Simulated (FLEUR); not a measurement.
# A series of single points on TlBiSe$_{2}$

System: TlBiSe$_{2}$ (R-3m, 4 atoms in the cell).
Method: Kohn-Sham DFT of a periodic cell, PBEsol, all-electron, no spin polarisation (FLEUR MaX-R8.1 (later development tree)).

The 7 runs differ only in the geometry, by an even scaling of the cell at fixed fractional positions. The structure derives from a Materials Project entry.

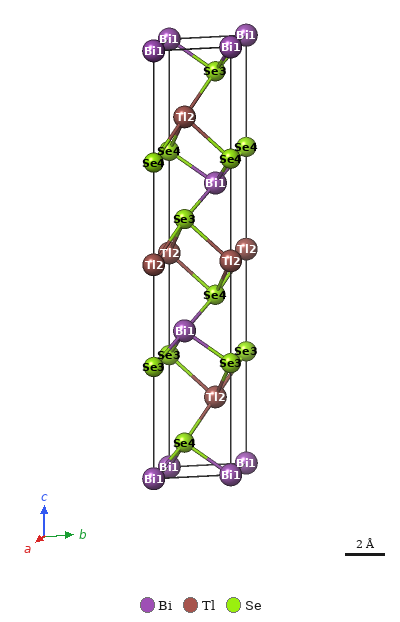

Figure 1. The structure of run 4 (ball-and-stick view of the cell 3 times as large as that of the calculation, set on its symmetry axes, seen slightly off an axis; atoms are numbered from 1 in the order of the input). An atom can appear more than once, as a periodic image.

### Input of run 4
```
<?xml version="1.0" encoding="UTF-8" standalone="no"?>
<fleurInput fleurInputVersion="0.39">
   <comment>
      TlBiSe2                                                                                             
   </comment>
   <calculationSetup>
      <cutoffs Kmax="4.24" Gmax="13.2" GmaxXC="13.2" numbands="0"/>
      <scfLoop itmax="60" minDistance="0.00001" maxIterBroyd="15" imix="Anderson" alpha="0.05" precondParam="0.0" spinf="2.0" sdNocoIR="T"/>
      <coreElectrons ctail="T" frcor="F" kcrel="0" coretail_lmax="0"/>
      <xcFunctional name="PBEs" relativisticCorrections="F"/>
      <magnetism jspins="1"/>
      <soc l_soc="F" theta="0.0" phi="0.0" spav="F"/>
      <expertModes spex="0" secvar="F"/>
      <geometryOptimization l_f="F" forcealpha="1.0" forcemix="BFGS" epsdisp="0.00001" epsforce="0.00001"/>
      <ldaU l_linMix="F" mixParam="0.05" spinf="1.0"/>
   </calculationSetup>
   <cell>
      <bzIntegration valenceElectrons="72.0" mode="hist" fermiSmearingEnergy="0.00183747">
         <kPointListSelection listName="default-1"/>
         <!-- k-points included here -->
         <xi:include xmlns:xi="http://www.w3.org/2001/XInclude" href="kpts.xml"> </xi:include>
      </bzIntegration>
      <!-- symmetry operations included here -->
      <xi:include xmlns:xi="http://www.w3.org/2001/XInclude" href="sym.xml"> </xi:include>
      <bulkLattice scale="1.0">
         <bravaisMatrix>
            <row-1>    4.0462139282549030     2.3360827006772631    14.3335361644795327</row-1>
            <row-2>   -4.0462139282549030     2.3360827006772631    14.3335361644795327</row-2>
            <row-3>    0.0000000000000000    -4.6721654013545262    14.3335361644795327</row-3>
         </bravaisMatrix>
      </bulkLattice>
   </cell>
   <atomSpecies>
      <species name="Bismuth (Bi)" element="Bi" atomicNumber="83">
         <mtSphere radius="2.66" gridPoints="879" logIncrement="0.015"/>
         <atomicCutoffs lmax="10" lnonsphr="10"/>
         <electronConfig flipSpins="F">
            <coreConfig>(1s1/2) (2s1/2) (2p1/2) (2p3/2) (3s1/2) (3p1/2) (3p3/2) (4s1/2) (3d3/2) (3d5/2) (4p1/2) (4p3/2) (5s1/2) (4d3/2) (4d5/2) (4f5/2) (4f7/2)</coreConfig>
            <valenceConfig>(5p1/2) (5p3/2) (6s1/2) (5d3/2) (5d5/2) (6p1/2) (6p3/2)</valenceConfig>
            <stateOccupation state="(6p1/2)" spinUp="0.500000" spinDown="0.500000"/>
            <stateOccupation state="(6p3/2)" spinUp="1.000000" spinDown="1.000000"/>
         </electronConfig>
         <energyParameters s="6" p="6" d="5" f="5"/>
         <lo type="SCLO" l="1" n="5" eDeriv="0"/>
         <lo type="SCLO" l="1" n="5" eDeriv="1"/>
         <lo type="SCLO" l="0" n="6" eDeriv="2"/>
         <lo type="SCLO" l="2" n="5" eDeriv="2"/>
         <lo type="SCLO" l="3" n="5" eDeriv="2"/>
      </species>
      <species name="Thallium (Tl)" element="Tl" atomicNumber="81">
         <mtSphere radius="2.66" gridPoints="879" logIncrement="0.015"/>
         <atomicCutoffs lmax="10" lnonsphr="10"/>
         <electronConfig flipSpins="F">
            <coreConfig>(1s1/2) (2s1/2) (2p1/2) (2p3/2) (3s1/2) (3p1/2) (3p3/2) (4s1/2) (3d3/2) (3d5/2) (4p1/2) (4p3/2) (4d3/2) (4d5/2) (4f5/2) (4f7/2) (5s1/2)</coreConfig>
            <valenceConfig>(5p1/2) (5p3/2) (6s1/2) (5d3/2) (5d5/2) (6p1/2) (6p3/2)</valenceConfig>
            <stateOccupation state="(6p1/2)" spinUp="0.166667" spinDown="0.166667"/>
            <stateOccupation state="(6p3/2)" spinUp="0.333333" spinDown="0.333333"/>
         </electronConfig>
         <energyParameters s="6" p="6" d="5" f="5"/>
         <lo type="SCLO" l="1" n="5" eDeriv="0"/>
         <lo type="SCLO" l="1" n="5" eDeriv="1"/>
         <lo type="SCLO" l="0" n="6" eDeriv="2"/>
         <lo type="SCLO" l="2" n="5" eDeriv="2"/>
         <lo type="SCLO" l="3" n="5" eDeriv="2"/>
      </species>
      <species name="Selenium (Se)" element="Se" atomicNumber="34">
         <mtSphere radius="2.31" gridPoints="791" logIncrement="0.016"/>
         <atomicCutoffs lmax="10" lnonsphr="10"/>
         <electronConfig flipSpins="F">
            <coreConfig>(1s1/2) (2s1/2) (2p1/2) (2p3/2) (3s1/2) (3p1/2) (3p3/2)</coreConfig>
            <valenceConfig>(3d3/2) (3d5/2) (4s1/2) (4p1/2) (4p3/2)</valenceConfig>
            <stateOccupation state="(4p1/2)" spinUp="0.666667" spinDown="0.666667"/>
            <stateOccupation state="(4p3/2)" spinUp="1.333333" spinDown="1.333333"/>
         </electronConfig>
         <energyParameters s="4" p="4" d="4" f="4"/>
         <lo type="SCLO" l="2" n="3" eDeriv="0"/>
         <lo type="SCLO" l="0" n="4" eDeriv="2"/>
         <lo type="SCLO" l="1" n="4" eDeriv="2"/>
         <lo type="SCLO" l="3" n="4" eDeriv="2"/>
      </species>
   </atomSpecies>
   <atomGroups>
      <atomGroup species="Bismuth (Bi)">
         <relPos label="                   1">.0000000000 .0000000000 .0000000000</relPos>
         <force calculate="T" relaxXYZ="TTT"/>
      </atomGroup>
      <atomGroup species="Thallium (Tl)">
         <relPos label="                   2">1.000/2.000 1.000/2.000 1.000/2.000</relPos>
         <force calculate="T" relaxXYZ="TTT"/>
      </atomGroup>
      <atomGroup species="Selenium (Se)">
         <relPos label="                   3">.2611963700 .2611963700 .2611963700</relPos>
         <relPos label="                   4">-.2611963700 -.2611963700 -.2611963700</relPos>
         <force calculate="T" relaxXYZ="TTT"/>
      </atomGroup>
   </atomGroups>
   <output dos="F" band="F" slice="F">
      <checks vchk="F" cdinf="F"/>
      <bandDOS minEnergy="-.5*Htr" maxEnergy="0.5*Htr" sigma="0.015" storeEVData="T"/>
      <vacuumDOS vacdos="F" integ="F" star="F" nstars="0" locx1="0.0" locy1="0.0" locx2="0.0" locy2="0.0" nstm="0" tworkf="0.0"/>
      <unfoldingBand unfoldBand="F" supercellX="1" supercellY="1" supercellZ="1"/>
      <plotting iplot="0" polar="F">
         <plot TwoD="T" vec1="  1.0  0.0  0.0" vec2="  0.0  1.0  0.0" vec3="  0.0  0.0  1.0" zero="  0.0  0.0  0.0" file="plot"/>
      </plotting>
      <chargeDensitySlicing numkpt="0" minEigenval="0.0" maxEigenval="0.0" nnne="0" pallst="F"/>
      <specialOutput eonly="F"/>
      <moessbauerParams electricFieldGradient="T" isomerShift="T" coreHyperfine="T" valenceHyperfine="T"/>
      <magneticCircularDichroism mcd="F" energyLo="-10.0" energyUp="0.0"/>
   </output>
  <!-- We include the file relax.xml here to enable relaxations (see documentation) -->
  <xi:include xmlns:xi="http://www.w3.org/2001/XInclude" href="relax.xml"> <xi:fallback/> </xi:include>
</fleurInput>
```

Command:
```bash
inpgen -f crystal.txt -profile fastHighL; mpirun -n 4 fleur_MPI -pe_per_kpt 1
```

Run 2 has the same physical settings and fractional positions; its lattice vectors (Å) are:
```
   2.112226    1.219494    7.482468
  -2.112226    1.219494    7.482468
   0.000000   -2.438989    7.482468
```

### Results, with one run withheld

| run | volume per atom (Å³) | free energy per atom, from the lowest run given (meV) | gap on the mesh (eV) |
| --- | --- | --- | --- |
| 1 | 28.308 | 2.90 | 0.02 |
| 2 | 28.911 | ? | ? |
| 3 | 29.513 | 0.00 | 0.08 |
| 4 | 30.115 | 4.28 | 0.13 |
| 5 | 30.717 | 11.85 | 0.17 |
| 6 | 31.320 | 22.34 | 0.21 |
| 7 | 31.922 | 35.43 | 0.25 |

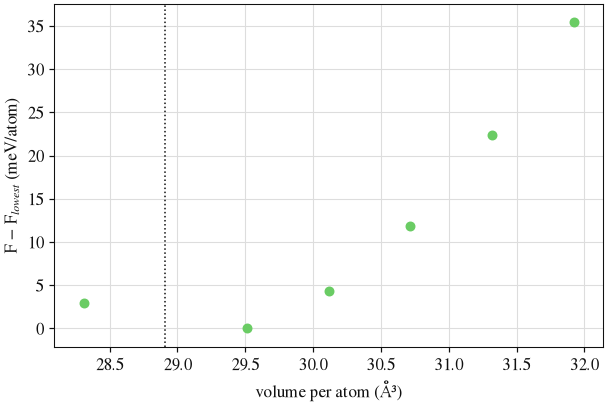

Figure 2. Free energy per atom of the runs given; the dotted line marks run 2.

Fit the runs given and predict run 2.

A cubic polynomial in V^(−2/3) (the Birch–Murnaghan form), fitted to the 6 runs given, misses them by at most 0.01 meV per atom. With x = V^(−2/3) − 0.10294 Å⁻², it reads F = 6.021 − 5024.8 x + 9.1251e+05 x² + 2.4817e+06 x³ (meV per atom). At run 2 it gives −0.62 meV per atom, and the run itself gives −0.61. The fit has its minimum at 29.115 Å³ per atom, where V d²F/dV² gives 50.9 GPa. Cell shape and fractional positions are held, so this is the stiffness under even scaling; the relaxed bulk modulus wasn't computed. The gap on the mesh goes, without turning, from 0.02 eV in run 1 to 0.25 eV in run 7; run 2 has 0.03 eV. These are gaps of this functional on this mesh, which can miss the band edges; they aren't the measured gap.

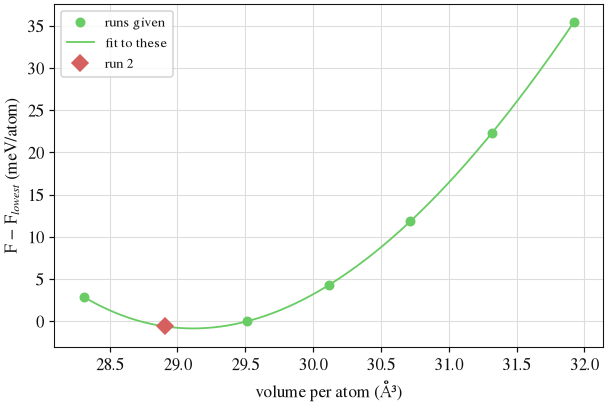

Figure 3. The fit and the withheld run.

### Output (run 2)
```
Welcome to FLEUR        (www.flapw.de)
      MaX-Release 8.1          (www.max-centre.eu)

 ========== k-point set info ==========
 Selected k-point list: default-1
 k-point list type: mesh
 7 x 7 x 7
 Number of k points: 44

 ------------Calculation Setup---------------------------
 Number of MPI-tasks      :            4
 Number of PE/node        :            4
 Number of OMP-threads    :            1
 Using exactly            1  PE per kpt
 k-points in parallel     :            4
 pe's per k-point         :            1
 No of k-point loops      :           11
 Using exactly            1  PE per kpt
 Using exactly            1  PE per kpt
 Using exactly            1  PE per kpt
 Eigenvalue solver        :       lapack
 Number of basis functions:         1176
 Approximate size of matrices (H+S) per k-point:         0.021 GB
 --------------------------------------------------------

 Iteration:     1   Distance:       9.28460056 me/bohr^3

 Iteration:     2   Distance:       8.59182233 me/bohr^3

 Iteration:     3   Distance:       4.32617851 me/bohr^3

 Iteration:     4   Distance:       1.73519660 me/bohr^3

 Iteration:     5   Distance:       0.94274503 me/bohr^3

 Iteration:     6   Distance:       0.38457674 me/bohr^3

 Iteration:     7   Distance:       0.18250216 me/bohr^3

 Iteration:     8   Distance:       0.06375616 me/bohr^3

 Iteration:     9   Distance:       0.02209833 me/bohr^3

 Iteration:    10   Distance:       0.01822970 me/bohr^3

 Iteration:    11   Distance:       0.00383787 me/bohr^3

 Iteration:    12   Distance:       0.00121768 me/bohr^3

 Iteration:    13   Distance:       0.00062920 me/bohr^3

 Iteration:    14   Distance:       0.00030353 me/bohr^3

 Iteration:    15   Distance:       0.00006805 me/bohr^3

 Iteration:    16   Distance:       0.00006088 me/bohr^3

 Iteration:    17   Distance:       0.00003332 me/bohr^3

 Iteration:    18   Distance:       0.00001236 me/bohr^3

 Iteration:    19   Distance:       0.00000654 me/bohr^3

 ********************************************************************
 Run finished successfully
 Stop message:
   all done
 ********************************************************************
```

Notes: Spin–orbit coupling is left out, which matters for Bi and Tl.

Wall times with 4 atoms in the input: PBEsol equation of state (6 runs), 3.3 to 4.5 min each; PBEsol single point, 4.1 min. They ran on 4 MPI ranks of Arm Neoverse V1. The times give a sense of scale, and aren't a controlled comparison. The hosts were shared with other jobs, which can slow a run.
